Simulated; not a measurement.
Run report: Li$_{2}$O, single-point calculation

The run: single-point calculation of Li$_{2}$O (Fm-3m, 3 atoms in the cell). Method and program: DFT PBEsol, scalar-relativistic, plane waves, PAW, no spin polarisation.

The structure derives from an entry of the Crystallography Open Database.

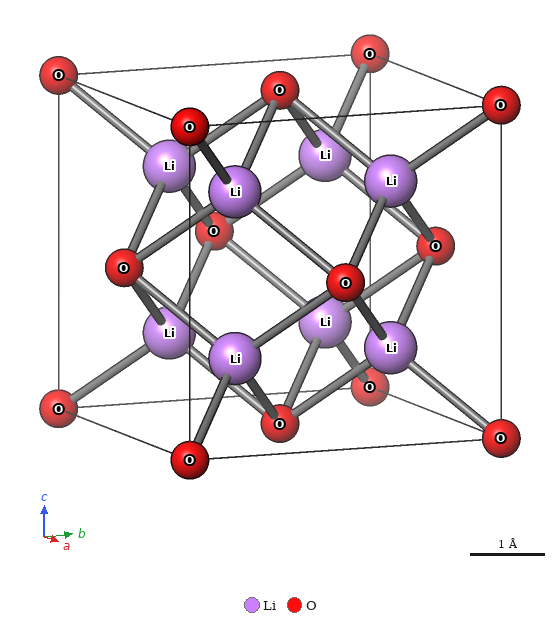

Fig. 1: The input geometry (ball-and-stick view of the cell 4 times as large as that of the calculation, set on its symmetry axes, seen slightly off an axis).

## The input
```yaml
crystal:
  lattice:
    - [0.0, 2.305, 2.305]
    - [2.305, 0.0, 2.305]
    - [2.305, 2.305, 0.0]
  atoms:
    - { symbol: Li, position: [0.25, 0.25, 0.25] }
    - { symbol: Li, position: [0.75, 0.75, 0.75] }
    - { symbol: O, position: [0.0, 0.0, 0.0] }
basis:
  ecutwfc: 420
  fft_grid_basis: typed
kpoints:
  mp_grid: { grid: [10, 10, 10] }
hamiltonian:
  xc: pbesol
  pseudopotentials: { kind: paw }
scf:
  occupations: { method: gaussian, width: 0.05 }
output:
  forces: true
  stress: true
  eigenvalues: true
  bader: true
  write_density: true
  volumetric_format: npy
```

Launch command:
```bash
dft run input.yaml --threads 1 --pin off --max-ram 2560MiB --backend cpu --events-out ev --progress --plain --runs-dir out
```

## The program's output
```
Engine: dft, aarch64-unknown-linux-gnu
Pseudopotentials: kind: paw
Pseudopotential: Li, paw, valence charge 3, recommended cutoff 420 eV (normal), Li.paw
Pseudopotential: O, paw, valence charge 6, recommended cutoff 420 eV (normal), O.paw
Functional definition: PBEsol
  exchange = pbesol_x
  correlation = pbesol_c
Crystal: 3 atoms, lattice volume = 24.493 Å³
Basis set: ecut = 420 eV, 531 PW (Γ), exchange–correlation on 48×48×48 points (8 copies of the dense FFT grid, shifted against one another)
Bands: 10, of which v1, the nominal top of the filled ones, is band 6 counted from 1 (5 counted from 0)
Symmetry: 48 space group operations
Space group: Fm-3m (ITA 225), of the structure as read, at distance tolerance 2.9e-5 Å
k-points: 47 of 1000
Non-local potential: Li, projectors of the file, l = 0: 3, l = 1: 2, l = 2: 1
Non-local potential: O, projectors of the file, l = 0: 2, l = 1: 2, l = 2: 1
PAW form: soft (Blöchl's): semilocal exchange-correlation on the pseudo side does not see the compensation charge
PAW frozen core: O, regenerated for the run's functional, and the local potential with it (the file was generated under x = pbe(κ = 0.804, μ = 0.2195149727645171), c = pbe(β = 0.06672455060314922))
PAW one-centre angular grid: Li, 110 points (default); XC on 64 Gauss nodes
PAW one-centre angular grid: O, 110 points (default); XC on 64 Gauss nodes
Initial density: superposition of atomic densities (neutral atoms: chi_scale 0, normalization atom), corrected by the library's trained network
Initial wavefunctions: pseudopotential atomic-orbital guess
Functional: x = pbesol(κ = 0.804, μ = 0.12345679012345678), c = pbesol(β = 0.046)
SCF iter   1: F=—  HF=-969.889426 eV  |F-HF|=—  |Δ(HF+E_count)|=         —  Δρ=1.30e-2  dr2=3.53e-2  ethr=1.77e-3  ⟨swp⟩=4.9  Hψ=2614  notcnv=0
preconditioner: auto → none  [insulator: Δε(μ)=4.659 eV  Ē_g=15.731 eV  σ=0.050 eV  W_gap=1.00  n_scr=8 (ndim 8)  ℏωp=21.2 eV  f_vac=0.000  D(μ)=0.00/eV (n_scr^D=0)  ε∞_Penn≈2.8]
SCF iter   2: F=—  HF=-969.879546 eV  |F-HF|=—  |Δ(HF+E_count)|=   9.88e-3  Δρ=4.18e-3  dr2=4.37e-3  ethr=2.94e-4  ⟨swp⟩=2.0  Hψ=1002  notcnv=0
SCF iter   3: F=—  HF=-969.878389 eV  |F-HF|=—  |Δ(HF+E_count)|=   1.16e-3  Δρ=6.02e-4  dr2=3.11e-5  ethr=3.64e-5  ⟨swp⟩=2.6  Hψ=680  notcnv=0
SCF iter   4: F=—  HF=-969.878382 eV  |F-HF|=—  |Δ(HF+E_count)|=   7.43e-6  Δρ=1.81e-4  dr2=6.22e-6  ethr=2.59e-7  ⟨swp⟩=2.2  Hψ=633  notcnv=0
iter 5 did not close the SCF: its close was put off for the readings that it lacked (scf_convergence_deferred on its scf_iter line)
SCF iter   5: F=-969.878380 eV  HF=-969.878380 eV  |F-HF|=1.98e-9  |Δ(HF+E_count)|=   1.60e-6  Δρ=3.96e-6  dr2=2.41e-9  ethr=5.18e-8  ⟨swp⟩=2.2  Hψ=619  notcnv=0
SCF iter   6: F=-969.878380 eV  HF=-969.878380 eV  |F-HF|=4.04e-11  |Δ(HF+E_count)|=   1.59e-9  Δρ=1.06e-6  dr2=1.78e-10  ethr=2.01e-11  ⟨swp⟩=1.4  Hψ=1388  notcnv=0
SCF 1 converged in 6 iterations: F = -969.878380 eV  dr2 = 1.78e-10
  greatest PAW one-centre occupation: 1.000 electrons in one spin orbital (limit 2), on the Li atom at site 1 (counted from 0), in its partial waves of l = 0
```

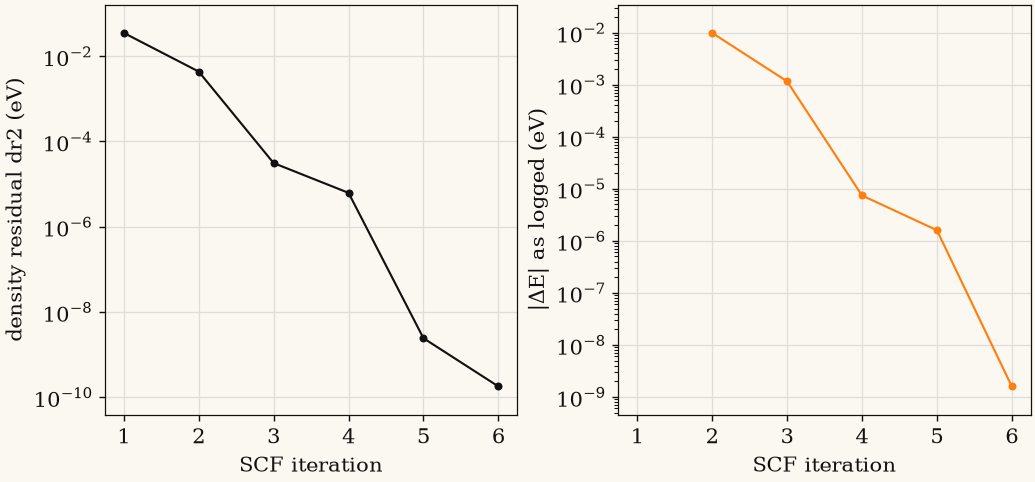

Fig. 2: Convergence of the self-consistent field: density residual dr2 and size of the energy change against the SCF iteration. The residual falls at every step.

```
SCF converged after 6 iterations
Free energy (F): -969.878380 eV
Harris-Foulkes:  -969.878380 eV  (|F-HF|=4.04e-11)
Internal energy: -969.878380 eV  (E = F + TS)
E sigma→0 (E₀):  -969.878380 eV
Fermi energy:    5.275142 eV
--- Per-component energies (eV) ---
  E_band       = -171.804053
  E_kinetic    = 221.876621
  E_local      = -564.696442  (includes V_loc(G=0)·N_el)
  E_nonlocal   = -17.642480
  E_hartree    = 185.720497
  E_xc         = -96.105215
  E_vxc        = -123.743899  (∫ρ·V_xc dr)
  E_paw        = -191.587751  (= ΣΔE_a)
  E_vpaw       = -59.041630  (= ΣTr[D̂ρ^β])
  E_aug_tail   = 0.002612  (compensation charges beyond the density's cutoff)
  E_ewald      = -507.481511
  E_core_change = 0.035288  (= ΣΔE_core)
  E_smearing   = -0.000000  (= −TS)
  E_closure    = -0.000000  (closes the sum)
  Σ components = -969.878380   (vs F -969.878380, Δ=0.00e0)
--- Forces (eV/Å), atoms counted from 1 ---
  atom   1  Li     0.00000000     0.00000000     0.00000000
  atom   2  Li    -0.00000000     0.00000000     0.00000000
  atom   3  O     -0.00000000     0.00000000     0.00000000
  max |Σ_I F_I| component: 4.16e-17 eV/Å
--- Stress (GPa, compression-positive) ---
       -1.571534       0.000000       0.000000
        0.000000      -1.571534      -0.000000
        0.000000      -0.000000      -1.571534
  P = ⅓ Tr σ = -1.5715 GPa (-15.715 kbar)
--- Band table (eV; the first three rows and the last of 47) ---
  k-point 0: bands = ["-39.4116", "-39.0560", "-12.5030", "2.8527", "2.8527", "2.8527", "8.0534", "14.7136", "14.7136", "14.7136"]
  k-point 1: bands = ["-39.4015", "-39.0634", "-12.4838", "2.5053", "2.8053", "2.8053", "8.3305", "14.7355", "14.8603", "14.8603"]
  k-point 2: bands = ["-39.3725", "-39.0852", "-12.4317", "1.7072", "2.6839", "2.6839", "9.0265", "14.6676", "15.1301", "15.1301"]
  k-point 46: bands = ["-39.2317", "-39.1959", "-12.2255", "1.0203", "1.3114", "1.3737", "9.6019", "13.5995", "16.7431", "17.1155"]
--- Bader charges: 3 sites ---
  site symbol  charge [e]  shift [e]
     0     Li      0.8518     0.0009
     1     Li      0.8518     0.0009
     2      O     -1.7036     0.0019
  estimated error of the sums over rays = 1.3e-4 e
```

## Summary

| quantity | value |
| --- | --- |
| outcome | converged |
| space group (tolerance 0.01 Å) | Fm-3m (225) |
| electrons treated | 12 |
| free energy | −969.8784 eV |
| Fermi energy | 5.275 eV |
| gap on the k-point mesh | 4.84 eV |
| pressure | −1.57 GPa |
| largest force (length of the vector) | under 0.001 eV/Å |
| hardware | 1 thread of Arm Neoverse N1, 98 GiB of memory available, shared host |
| wall time | 25 s |
| peak memory | 0.26 GiB |
